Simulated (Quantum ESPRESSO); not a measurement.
# Bi2Se3: 5 runs along one coordinate

System: Bi2Se3 (R-3m, 5 atoms in the cell).
Method: Kohn-Sham DFT of a periodic cell, PBE, GBRV 1.5 PBE, no spin polarisation (Quantum ESPRESSO 7.5).

The 5 runs differ only in the geometry, by an even scaling of the cell at fixed fractional positions. The structure derives from an entry of the Crystallography Open Database.

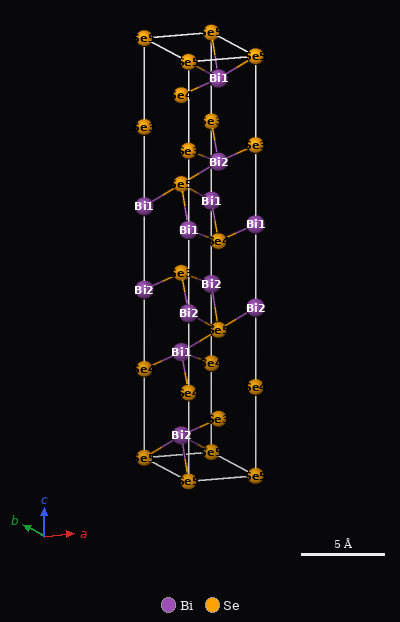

Figure 1. The structure of run 3 (ball-and-stick view of the cell 3 times as large as that of the calculation, set on its symmetry axes, seen at an oblique angle; atoms are numbered from 1 in the order of the input).

### Input of run 3
```
&CONTROL
  calculation = 'scf'
  prefix = 'pwscf'
  outdir = './tmp'
  pseudo_dir = './pseudo'
  tprnfor = .true.
  tstress = .true.
  disk_io = 'nowf'
/
&SYSTEM
  ibrav = 0
  nat = 5
  ntyp = 2
  ecutwfc = 45
  ecutrho = 360
  nbnd = 33
  occupations = 'smearing'
  smearing = 'fd'
  degauss = 0.00367493
/
&ELECTRONS
  conv_thr = 1d-09
  electron_maxstep = 120
  mixing_beta = 0.5
/
ATOMIC_SPECIES
Bi   208.9804 bi_pbe_v1.uspp.F.UPF
Se    78.9710 se_pbe_v1.uspp.F.UPF
CELL_PARAMETERS angstrom
   2.0575968965    1.1879541221    9.4812687632
  -2.0575968965    1.1879541221    9.4812687632
   0.0000000000   -2.3759082442    9.4812687632
ATOMIC_POSITIONS crystal
Bi     0.5992000000    0.5992000000    0.5992000000
Bi     0.4008000000    0.4008000000    0.4008000000
Se     0.7883000000    0.7883000000    0.7883000000
Se     0.2117000000    0.2117000000    0.2117000000
Se     0.0000000000    0.0000000000    0.0000000000
K_POINTS automatic
8 8 8 0 0 0
```

Command:
```bash
OMP_NUM_THREADS=1 mpirun -n 2 pw.x -nk 2 -in pw.in > pw.out
```

Run 2 differs from it as follows:
```diff
-   2.0575968965    1.1879541221    9.4812687632
-  -2.0575968965    1.1879541221    9.4812687632
-   0.0000000000   -2.3759082442    9.4812687632
+   2.0435033248    1.1798171946    9.4163265280
+  -2.0435033248    1.1798171946    9.4163265280
+   0.0000000000   -2.3596343894    9.4163265280
```

### Results, with one run withheld

```csv
run,volume per atom (Å³),"free energy per atom, from the lowest run given (meV)",pressure (GPa),gap on the mesh (eV)
1,26.675,57.21,7.19,0.16
2,27.243,?,?,?
3,27.810,17.88,3.84,0.20
4,28.378,6.54,2.41,0.22
5,28.946,0.00,1.12,0.23
```

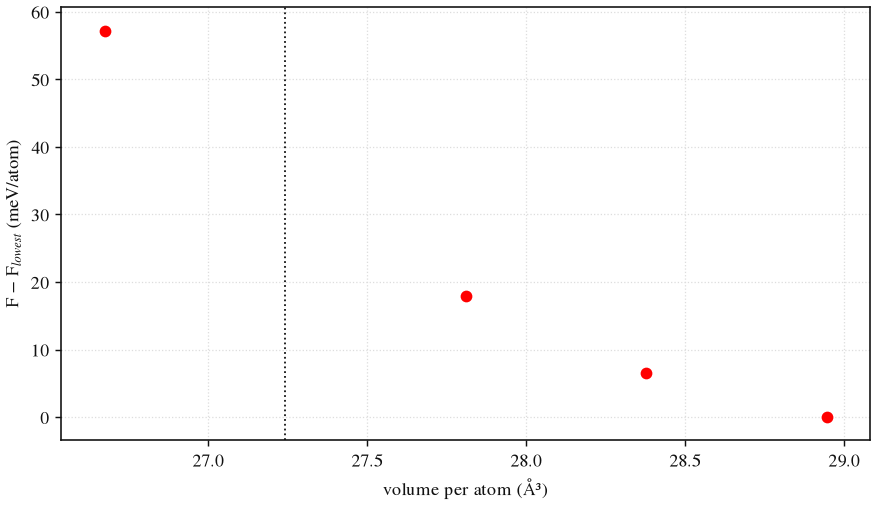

Figure 2. Free energy per atom of the runs given; the dotted line marks run 2.

Fit the runs given and predict run 2.

A quadratic polynomial in V^(−2/3) (the Birch–Murnaghan form), fitted to the 4 runs given, misses them by at most 0.02 meV per atom. With x = V^(−2/3) − 0.10863 Å⁻², it reads F = 15.056 + 8718.5 x + 1.1077e+06 x² (meV per atom). At run 2 it gives 34.59 meV per atom, and the run itself gives 34.58. The slope of the fit gives a pressure −dF/dV of 5.52 GPa there, and the run prints 5.43 GPa. The two needn't agree exactly: the fit is approximate, and the printed stress carries an error of its own. The fit has no minimum inside this range. The gap on the mesh goes, without turning, from 0.16 eV in run 1 to 0.23 eV in run 5; run 2 has 0.18 eV. These are gaps of this functional on this mesh, which can miss the band edges; they aren't the measured gap.

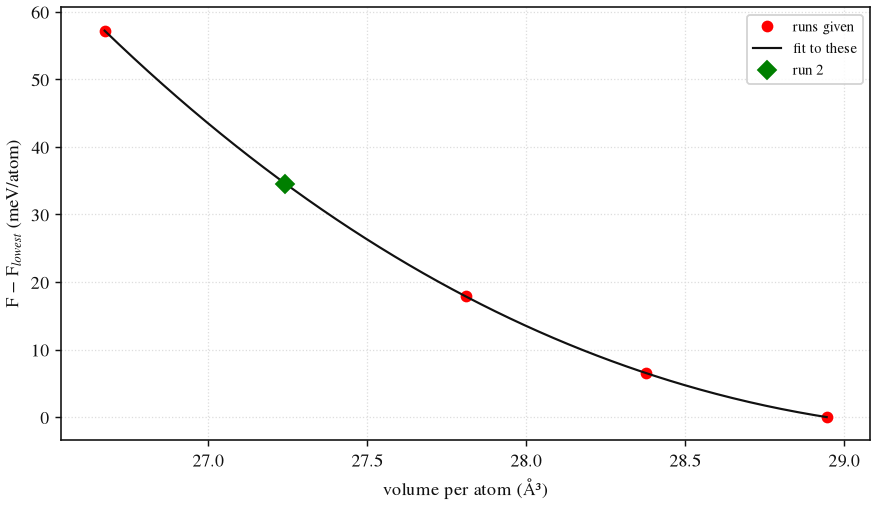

Figure 3. The fit and the withheld run.

### Some lines of the output (run 2)
```
[...]
     total energy              =    -501.35232385 Ry
     total energy              =    -501.38254602 Ry
     total energy              =    -501.48070079 Ry
     total energy              =    -501.48219779 Ry
     total energy              =    -501.48228147 Ry
     total energy              =    -501.48232150 Ry
     total energy              =    -501.48232356 Ry
     total energy              =    -501.48232365 Ry
     total energy              =    -501.48232366 Ry
     the Fermi energy is     8.6397 ev
!    total energy              =    -501.48232366 Ry
     The total energy is F=E-TS. E is the sum of the following terms:
     Computing stress (Cartesian axis) and pressure
          total   stress  (Ry/bohr**3)                   (kbar)     P=       54.26
```

Notes on the run: negative rho. Spin–orbit coupling is left out, which matters for Bi.

Timing: 5 timed runs behind this (PBE single point; inputs of 5 atoms) needed 8.8 to 9.1 min of wall time each (median 9 min), on 2 MPI ranks of Arm Neoverse V1. The hosts were shared, so the times are rough.
